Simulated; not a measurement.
# Geometry relaxation, with input and output: TiO2 (part 1 of 2)

The run: geometry relaxation of TiO2 (I4₁/amd, 6 atoms in the cell). Method and program: DFT PBE, scalar-relativistic, plane waves, PAW, no spin polarisation.

The structure derives from a Materials Project entry. Figures and captions count atoms from 1; the log counts them from 0 in places.

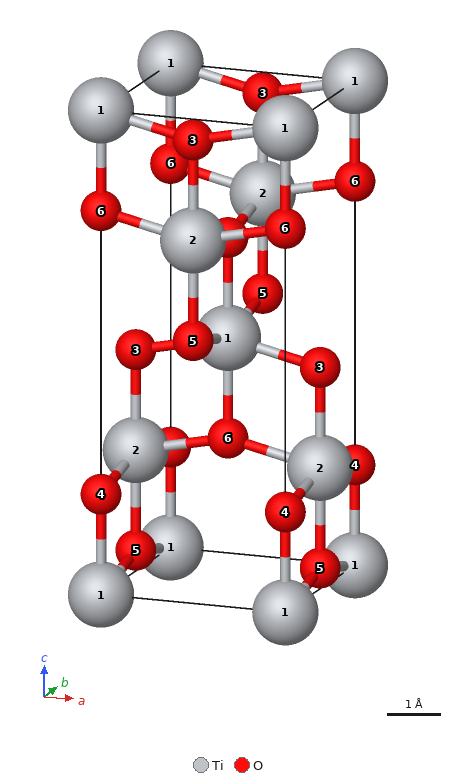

*The structure as given in the input (ball-and-stick view of the cell 2 times as large as that of the calculation, set on its symmetry axes, seen slightly off an axis; atoms are numbered from 1 in the order of the input).*

Input:
```yaml
crystal:
  lattice:
    - [-1.89126984, 1.89126984, 4.8075107874]
    - [1.89126984, -1.89126984, 4.8075107874]
    - [1.89126984, 1.89126984, -4.8075107874]
  atoms:
    - { symbol: Ti, position: [0.0, 0.0, 0.0] }
    - { symbol: Ti, position: [0.75, 0.25, 0.5] }
    - { symbol: O, position: [0.95715212, 0.45715212, 0.5] }
    - { symbol: O, position: [0.20715212, 0.20715212, 0.0] }
    - { symbol: O, position: [0.54284788, 0.04284788, 0.5] }
    - { symbol: O, position: [0.79284788, 0.79284788, 0.0] }
basis:
  ecutwfc: 420
kpoints:
  mp_grid: { grid: [10, 10, 10] }
hamiltonian:
  xc: pbe
scf:
  occupations: { method: gaussian, width: 0.02 }
output:
  forces: true
  stress: true
  eigenvalues: true
relax:
  adjacent_minimum: "off"
  f_tol: 0.005
  max_steps: 80
  cell: { stress_tol: 0.05 }
```

Hardware: 8 threads of Arm Neoverse V2, 24 GiB of memory available, shared host.

Launch command:
```bash
dft run input.yaml --threads 8 --pin off --max-ram 16384MiB --backend cpu --events-out ev --progress --plain --runs-dir out
```

Output:
```
basis.fft_grid_basis auto: the FFT boxes are laid along the combinations [[1, 0, 1], [0, 1, 1], [0, 0, 1]] of the cell's own vectors, 3.783, 3.783 and 5.501 Å long. The dense box has 27×27×40 points. Along the cell's own vectors, as sized, it would have 40×40×40, 2.19 times as many. Of the 16 symmetry operations that the crystal satisfies within crystal.symmetry.tolerance (time reversal apart; of a slab, those that keep its plane) the dense box along the cell's own vectors carries 16, and the one as laid loses 14 of those. basis.fft_grid_basis: typed keeps the cell's own vectors: state it where this run's energies or levels are differenced outside the engine with another run's, or held beside a run that keeps those vectors.
Engine: dft, aarch64-unknown-linux-gnu
Pseudopotentials: kind: paw
Pseudopotential: Ti, paw, valence charge 12, recommended cutoff 420 eV (normal), Ti.paw
Pseudopotential: O, paw, valence charge 6, recommended cutoff 420 eV (normal), O.paw
Functional definition: PBE
  parameter kappa = 0.804
  parameter beta = 0.06672455060314922
  exchange = pbe_x(kappa = kappa, mu = beta*pi^2/3)
  correlation = pbe_c(beta = beta)
Crystal: 6 atoms, lattice volume = 68.784 Å³
Basis set: ecut = 420 eV, 1333 PW (Γ), FFT grids on a1+a3, a2+a3, a3, exchange–correlation on 54×54×80 points (8 copies of the dense FFT grid, shifted against one another)
Bands: 30, of which v1, the nominal top of the filled ones, is band 24 counted from 1 (23 counted from 0)
Symmetry: 16 space group operations
Space group: I41/amd (ITA 141), of the structure as read, at distance tolerance 4.1e-5 Å
k-points: 102 of 1000
Non-local potential: Ti, projectors of the file, l = 0: 3, l = 1: 2, l = 2: 3, l = 3: 1
Non-local potential: O, projectors of the file, l = 0: 2, l = 1: 2, l = 2: 1
PAW form: soft (Blöchl's): semilocal exchange-correlation on the pseudo side does not see the compensation charge
PAW one-centre angular grid: Ti, 590 points (default); XC on 64 Gauss nodes
PAW one-centre angular grid: O, 110 points (default); XC on 64 Gauss nodes
Initial density: superposition of atomic densities (neutral atoms: chi_scale 0, normalization atom), corrected by the library's trained network
Initial wavefunctions: pseudopotential atomic-orbital guess
Functional: x = pbe(κ = 0.804, μ = 0.2195149727645171), c = pbe(β = 0.06672455060314922)
SCF iter   1: F=—  HF=-7277.486094 eV  |F-HF|=—  |Δ(HF+E_count)|=         —  Δρ=3.38e-3  dr2=2.68e-3  ethr=1.77e-3  ⟨swp⟩=5.4  Hψ=12728  notcnv=0
preconditioner: auto → none  [insulator: Δε(μ)=2.163 eV  Ē_g=9.617 eV  σ=0.020 eV  W_gap=1.00  n_scr=14 (ndim 8)  ℏωp=25.3 eV  f_vac=0.104  D(μ)=0.00/eV (n_scr^D=0)  ε∞_Penn≈7.9]
SCF iter   2: F=—  HF=-7277.487724 eV  |F-HF|=—  |Δ(HF+E_count)|=   1.63e-3  Δρ=2.30e-3  dr2=2.43e-3  ethr=5.57e-6  ⟨swp⟩=2.7  Hψ=6449  notcnv=0  defer=171
SCF iter   3: F=—  HF=-7277.487789 eV  |F-HF|=—  |Δ(HF+E_count)|=   6.49e-5  Δρ=1.48e-3  dr2=9.97e-4  ethr=5.06e-6  ⟨swp⟩=2.0  Hψ=4893  notcnv=0  defer=171
SCF iter   4: F=—  HF=-7277.487928 eV  |F-HF|=—  |Δ(HF+E_count)|=   1.38e-4  Δρ=6.09e-4  dr2=1.53e-4  ethr=2.08e-6  ⟨swp⟩=2.0  Hψ=3508  notcnv=0  defer=171
SCF iter   5: F=—  HF=-7277.487977 eV  |F-HF|=—  |Δ(HF+E_count)|=   4.95e-5  Δρ=1.23e-4  dr2=6.12e-6  ethr=3.18e-7  ⟨swp⟩=2.0  Hψ=3808  notcnv=0  defer=171
SCF iter   6: F=—  HF=-7277.487809 eV  |F-HF|=—  |Δ(HF+E_count)|=   1.68e-4  Δρ=1.28e-5  dr2=2.59e-8  ethr=2.08e-10  ⟨swp⟩=6.8  Hψ=14943  notcnv=0
SCF iter   7: F=-7277.487809 eV  HF=-7277.487809 eV  |F-HF|=1.42e-9  |Δ(HF+E_count)|=   7.39e-8  Δρ=1.89e-6  dr2=6.06e-10  ethr=5.39e-11  ⟨swp⟩=2.0  Hψ=10347  notcnv=0
SCF 1 converged in 7 iterations: F = -7277.487809 eV  dr2 = 6.06e-10
  greatest PAW one-centre occupation: 0.999 electrons in one spin orbital (limit 2), on the Ti atom at site 1 (counted from 0), in its partial waves of l = 0
relax step   1: F+E_penalty+E_count = -7277.48780930 eV  Δ(F+E_penalty+E_count) = +0.000e0 eV  max|allowed force component| = 4.808e-2 eV/Å  Δτ_max = 0.0000 Å  P = +3.414 GPa  Ω = 68.784 Å³  (7 SCF iters, dr2 threshold 1.00e-7 eV, accepted)
Crystal: 6 atoms, lattice volume = 69.576 Å³
Basis set: ecut = 420 eV, 1349 PW (Γ), FFT grids on a1+a3, a2+a3, a3, exchange–correlation on 54×54×80 points (8 copies of the dense FFT grid, shifted against one another)
Initial density: handed on by an earlier stage of this run
Initial wavefunctions: those handed on with the density
iter 1 solved again at ethr=6.18e-6 eV; its pass at ethr=3.10e-3 eV (dr2=2.97e-3 eV) is discarded
SCF iter   1: F=—  HF=-7277.495736 eV  |F-HF|=—  |Δ(HF+E_count)|=         —  Δρ=1.97e-3  dr2=2.39e-3  ethr=6.18e-6  ⟨swp⟩=2.0  Hψ=17009  notcnv=0
preconditioner: auto → Resta (q_TF=auto, 2.565 Å⁻¹)  ε∞=8.0  [insulator: Δε(μ)=2.124 eV  Ē_g=9.520 eV  σ=0.020 eV  W_gap=1.00  n_scr=22 (ndim 8)  ℏωp=25.2 eV  f_vac=0.107  D(μ)=0.00/eV (n_scr^D=0)  ε∞_Penn≈8.0]
SCF iter   2: F=—  HF=-7277.495287 eV  |F-HF|=—  |Δ(HF+E_count)|=   4.48e-4  Δρ=9.45e-4  dr2=7.73e-4  ethr=4.98e-6  ⟨swp⟩=2.0  Hψ=5300  notcnv=0
SCF iter   3: F=—  HF=-7277.495187 eV  |F-HF|=—  |Δ(HF+E_count)|=   1.01e-4  Δρ=4.20e-4  dr2=1.91e-4  ethr=1.61e-6  ⟨swp⟩=2.0  Hψ=4867  notcnv=0
SCF iter   4: F=—  HF=-7277.494996 eV  |F-HF|=—  |Δ(HF+E_count)|=   1.91e-4  Δρ=1.73e-4  dr2=4.23e-5  ethr=3.99e-7  ⟨swp⟩=2.1  Hψ=4698  notcnv=0
SCF iter   5: F=—  HF=-7277.495005 eV  |F-HF|=—  |Δ(HF+E_count)|=   8.79e-6  Δρ=3.95e-5  dr2=1.98e-6  ethr=8.81e-8  ⟨swp⟩=2.0  Hψ=4310  notcnv=0
SCF iter   6: F=-7277.495008 eV  HF=-7277.495008 eV  |F-HF|=1.02e-7  |Δ(HF+E_count)|=   2.66e-6  Δρ=8.49e-6  dr2=6.21e-8  ethr=1.25e-9  ⟨swp⟩=5.6  Hψ=12297  notcnv=0
SCF 2 converged in 6 iterations: F = -7277.495008 eV  dr2 = 6.21e-8
relax step   2: F+E_penalty+E_count = -7277.49500789 eV  Δ(F+E_penalty+E_count) = -7.199e-3 eV  max|allowed force component| = 8.110e-3 eV/Å  Δτ_max = 0.0029 Å  P = +0.983 GPa  Ω = 69.576 Å³  energy of the carried Pulay correction = -3.334e-3 eV  (6 SCF iters, dr2 threshold 6.00e-7 eV, accepted)
Crystal: 6 atoms, lattice volume = 69.917 Å³
Basis set: ecut = 420 eV, 1365 PW (Γ), FFT grids on a1+a3, a2+a3, a3, exchange–correlation on 54×54×80 points (8 copies of the dense FFT grid, shifted against one another)
iter 1 solved again at ethr=1.03e-6 eV; its pass at ethr=3.10e-3 eV (dr2=4.97e-4 eV) is discarded
SCF iter   1: F=—  HF=-7277.494900 eV  |F-HF|=—  |Δ(HF+E_count)|=         —  Δρ=7.98e-4  dr2=3.96e-4  ethr=1.03e-6  ⟨swp⟩=2.1  Hψ=16958  notcnv=0
preconditioner: auto → Resta (q_TF=auto, 2.563 Å⁻¹)  ε∞=8.0  [insulator: Δε(μ)=2.127 eV  Ē_g=9.495 eV  σ=0.020 eV  W_gap=1.00  n_scr=22 (ndim 8)  ℏωp=25.1 eV  f_vac=0.107  D(μ)=0.00/eV (n_scr^D=0)  ε∞_Penn≈8.0]
SCF iter   2: F=—  HF=-7277.494647 eV  |F-HF|=—  |Δ(HF+E_count)|=   2.53e-4  Δρ=3.92e-4  dr2=1.29e-4  ethr=8.24e-7  ⟨swp⟩=2.0  Hψ=4692  notcnv=0
SCF iter   3: F=—  HF=-7277.494632 eV  |F-HF|=—  |Δ(HF+E_count)|=   1.51e-5  Δρ=1.76e-4  dr2=3.21e-5  ethr=2.69e-7  ⟨swp⟩=2.0  Hψ=3827  notcnv=0
SCF iter   4: F=—  HF=-7277.494632 eV  |F-HF|=—  |Δ(HF+E_count)|=   2.23e-7  Δρ=7.10e-5  dr2=6.91e-6  ethr=6.69e-8  ⟨swp⟩=2.0  Hψ=4695  notcnv=0
SCF iter   5: F=-7277.494634 eV  HF=-7277.494634 eV  |F-HF|=4.11e-7  |Δ(HF+E_count)|=   2.00e-6  Δρ=1.66e-5  dr2=3.30e-7  ethr=1.25e-9  ⟨swp⟩=3.1  Hψ=11389  notcnv=0
SCF 3 converged in 5 iterations: F = -7277.494634 eV  dr2 = 3.30e-7
relax step   3: F+E_penalty+E_count = -7277.49463411 eV  Δ(F+E_penalty+E_count) = +3.738e-4 eV  max|allowed force component| = 2.577e-3 eV/Å  Δτ_max = 0.0019 Å  P = +0.010 GPa  Ω = 69.917 Å³  energy of the carried Pulay correction = -4.754e-3 eV  (5 SCF iters, dr2 threshold 6.00e-7 eV, accepted)
Initial wavefunctions: pseudopotential atomic-orbital guess (no wavefunctions were taken with the density)
iter 1 solved again at ethr=1.47e-8 eV; its pass at ethr=3.10e-3 eV (dr2=7.08e-6 eV) is discarded
SCF iter   1: F=—  HF=-7277.499805 eV  |F-HF|=—  |Δ(HF+E_count)|=         —  Δρ=2.02e-4  dr2=3.23e-6  ethr=1.47e-8  ⟨swp⟩=3.2  Hψ=20944  notcnv=0
preconditioner: auto → Resta (q_TF=auto, 2.563 Å⁻¹)  ε∞=8.0  [insulator: Δε(μ)=2.132 eV  Ē_g=9.499 eV  σ=0.020 eV  W_gap=1.00  n_scr=22 (ndim 8)  ℏωp=25.1 eV  f_vac=0.106  D(μ)=0.00/eV (n_scr^D=0)  ε∞_Penn≈8.0]
SCF iter   2: F=—  HF=-7277.499809 eV  |F-HF|=—  |Δ(HF+E_count)|=   4.05e-6  Δρ=1.03e-4  dr2=1.70e-6  ethr=6.73e-9  ⟨swp⟩=2.0  Hψ=4692  notcnv=0
SCF iter   3: F=—  HF=-7277.499860 eV  |F-HF|=—  |Δ(HF+E_count)|=   5.08e-5  Δρ=5.14e-5  dr2=4.40e-7  ethr=3.54e-9  ⟨swp⟩=2.0  Hψ=4095  notcnv=0
SCF iter   4: F=—  HF=-7277.499874 eV  |F-HF|=—  |Δ(HF+E_count)|=   1.33e-5  Δρ=6.00e-6  dr2=4.74e-8  ethr=9.16e-10  ⟨swp⟩=2.1  Hψ=4261  notcnv=0
SCF iter   5: F=—  HF=-7277.499874 eV  |F-HF|=—  |Δ(HF+E_count)|=   2.14e-8  Δρ=2.49e-6  dr2=6.96e-9  ethr=9.87e-11  ⟨swp⟩=2.0  Hψ=4175  notcnv=0
SCF iter   6: F=—  HF=-7277.499874 eV  |F-HF|=—  |Δ(HF+E_count)|=   1.98e-8  Δρ=4.62e-7  dr2=1.09e-10  ethr=1.45e-11  ⟨swp⟩=2.0  Hψ=4681  notcnv=0
SCF iter   7: F=-7277.499874 eV  HF=-7277.499874 eV  |F-HF|=9.09e-13  |Δ(HF+E_count)|=  1.74e-10  Δρ=6.71e-8  dr2=2.88e-12  ethr=1.00e-12  ⟨swp⟩=4.8  Hψ=10200  notcnv=0
SCF 4 converged in 7 iterations: F = -7277.499874 eV  dr2 = 2.88e-12
relax step   4: F+E_penalty+E_count = -7277.49987360 eV  Δ(F+E_penalty+E_count) = -5.239e-3 eV  max|allowed force component| = 2.494e-3 eV/Å  Δτ_max = 0.0000 Å  P = +0.149 GPa  Ω = 69.917 Å³  stress off target by 2.09e-1 GPa  SCF on the basis re-selected at this cell (its energy is not comparable with the rows above)  (7 SCF iters)
basis re-selected at this cell: Δ(F+E_penalty+E_count) = -5.239e-3 eV, ΔP = +0.139 GPa vs the last step (what re-selecting the basis moved, of the pressure what is left beyond the Pulay correction that the steps carried, after the strain that the cell walked since its last selection, with what the two solves' SCF thresholds leave and, on support functions, any second-order correction that the steps lacked; it is no measure of the basis error at this ecutwfc). This SCF's stress stands 2.09e-1 GPa from its target on what of the cell is left free (relax.cell.stress_tol is 5.00e-2 GPa) and its largest allowed force component is 2.49e-3 eV/Å (relax.f_tol is 5.00e-3 eV/Å): not within both, so this SCF does not close the relaxation
Crystal: 6 atoms, lattice volume = 69.988 Å³
iter 1 solved again at ethr=3.71e-8 eV; its pass at ethr=3.10e-3 eV (dr2=1.78e-5 eV) is discarded
SCF iter   1: F=—  HF=-7277.499820 eV  |F-HF|=—  |Δ(HF+E_count)|=         —  Δρ=1.76e-4  dr2=1.29e-5  ethr=3.71e-8  ⟨swp⟩=3.0  Hψ=17504  notcnv=0
preconditioner: auto → Resta (q_TF=auto, 2.562 Å⁻¹)  ε∞=8.0  [insulator: Δε(μ)=2.134 eV  Ē_g=9.494 eV  σ=0.020 eV  W_gap=1.00  n_scr=22 (ndim 8)  ℏωp=25.1 eV  f_vac=0.106  D(μ)=0.00/eV (n_scr^D=0)  ε∞_Penn≈8.0]
SCF iter   2: F=—  HF=-7277.499632 eV  |F-HF|=—  |Δ(HF+E_count)|=   1.88e-4  Δρ=9.92e-5  dr2=4.07e-6  ethr=2.68e-8  ⟨swp⟩=2.0  Hψ=4412  notcnv=0
SCF iter   3: F=—  HF=-7277.499632 eV  |F-HF|=—  |Δ(HF+E_count)|=   4.97e-7  Δρ=5.57e-5  dr2=1.56e-6  ethr=8.48e-9  ⟨swp⟩=2.1  Hψ=4065  notcnv=0
SCF iter   4: F=-7277.499633 eV  HF=-7277.499633 eV  |F-HF|=6.20e-8  |Δ(HF+E_count)|=   4.25e-7  Δρ=1.05e-5  dr2=6.92e-8  ethr=2.28e-10  ⟨swp⟩=3.0  Hψ=11657  notcnv=0
SCF 5 converged in 4 iterations: F = -7277.499633 eV  dr2 = 6.92e-8
relax step   5: F+E_penalty+E_count = -7277.49963276 eV  Δ(F+E_penalty+E_count) = +2.408e-4 eV  max|allowed force component| = 1.184e-3 eV/Å  Δτ_max = 0.0017 Å  P = +0.006 GPa  Ω = 69.988 Å³  energy of the carried Pulay correction = -3.048e-4 eV  (4 SCF iters, dr2 threshold 1.09e-7 eV, accepted)
iter 1 solved again at ethr=6.26e-9 eV; its pass at ethr=3.10e-3 eV (dr2=3.00e-6 eV) is discarded
SCF iter   1: F=—  HF=-7277.499989 eV  |F-HF|=—  |Δ(HF+E_count)|=         —  Δρ=7.35e-5  dr2=1.84e-7  ethr=6.26e-9  ⟨swp⟩=3.7  Hψ=22200  notcnv=0
preconditioner: auto → Resta (q_TF=auto, 2.562 Å⁻¹)  ε∞=8.0  [insulator: Δε(μ)=2.135 eV  Ē_g=9.495 eV  σ=0.020 eV  W_gap=1.00  n_scr=22 (ndim 8)  ℏωp=25.1 eV  f_vac=0.106  D(μ)=0.00/eV (n_scr^D=0)  ε∞_Penn≈8.0]
SCF iter   2: F=—  HF=-7277.499860 eV  |F-HF|=—  |Δ(HF+E_count)|=   1.28e-4  Δρ=3.79e-5  dr2=9.50e-8  ethr=3.84e-10  ⟨swp⟩=2.8  Hψ=5606  notcnv=0
SCF iter   3: F=—  HF=-7277.499877 eV  |F-HF|=—  |Δ(HF+E_count)|=   1.70e-5  Δρ=1.74e-5  dr2=3.50e-8  ethr=1.98e-10  ⟨swp⟩=2.0  Hψ=4255  notcnv=0
SCF iter   4: F=—  HF=-7277.499881 eV  |F-HF|=—  |Δ(HF+E_count)|=   4.01e-6  Δρ=3.29e-6  dr2=4.53e-9  ethr=7.28e-11  ⟨swp⟩=2.0  Hψ=4074  notcnv=0
SCF iter   5: F=—  HF=-7277.499882 eV  |F-HF|=—  |Δ(HF+E_count)|=   8.70e-8  Δρ=1.17e-6  dr2=4.61e-10  ethr=9.45e-12  ⟨swp⟩=2.0  Hψ=4048  notcnv=0
SCF iter   6: F=-7277.499882 eV  HF=-7277.499882 eV  |F-HF|=1.36e-11  |Δ(HF+E_count)|=   1.67e-8  Δρ=2.50e-7  dr2=3.30e-11  ethr=1.00e-12  ⟨swp⟩=3.0  Hψ=11624  notcnv=0
SCF 6 converged in 6 iterations: F = -7277.499882 eV  dr2 = 3.30e-11
relax step   6: F+E_penalty+E_count = -7277.49988152 eV  Δ(F+E_penalty+E_count) = -2.488e-4 eV  max|allowed force component| = 1.203e-3 eV/Å  Δτ_max = 0.0000 Å  P = +0.010 GPa  Ω = 69.988 Å³  stress off target by 4.26e-2 GPa  SCF on the basis re-selected at this cell (its energy is not comparable with the rows above)  (6 SCF iters)
```

Time and hardware: the PBE cell relaxation behind this (6 atoms in its input) took 11 s on 8 threads of Arm Neoverse V2. The machine was shared with other jobs. The program was a development build.
